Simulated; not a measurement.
A periodic structure is given below.

```xyz
4
Lattice="3.8103 0.0000 0.0000 0.0000 3.8103 0.0000 0.0000 0.0000 3.8103" Properties=species:S:1:pos:R:3 pbc="T T T"
Ru    0.0000    0.0000    0.0000
Ru    0.0000    1.9051    1.9051
Ru    1.9051    0.0000    1.9051
Ru    1.9051    1.9051    0.0000
```

Question: Before looking at a picture, describe the arrangement of atoms.

Answer: The element is ruthenium. The symmetry is that of Fm-3m (No. 225), on a face-centred cubic lattice. Type of structure: face-centred cubic (Cu type). The cell holds four atoms. The coordination shell of Ru holds twelve Ru in a cuboctahedral arrangement at 2.69 Å. The bonds build a three-dimensional framework.

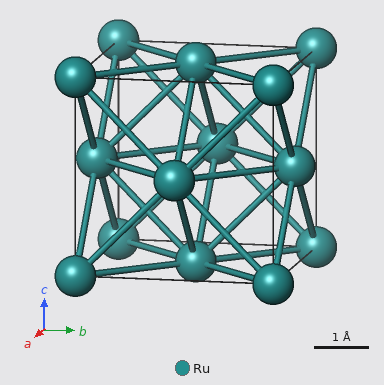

View slightly off an axis, drawn as a ball-and-stick model. One conventional unit cell is framed, with atoms on its boundary repeated. Colours: ruthenium teal.

The initial geometry was a structure listed in the Materials Project, with elements exchanged, so it need not be a known form of the compound. The picture shows the end point of a geometry optimisation with DFT PBE, scalar-relativistic, plane waves, PAW.

A run of the PBE cell relaxation behind this took 4.1 s on one thread of Intel Xeon 6975P-C (Granite Rapids), with a peak memory of 0.37 GiB. Command: `dft run input.yaml --threads 1 --pin off --max-ram 2560MiB --backend cpu --events-out ev --progress --plain --runs-dir out`. The host was shared, and the program was a development build.
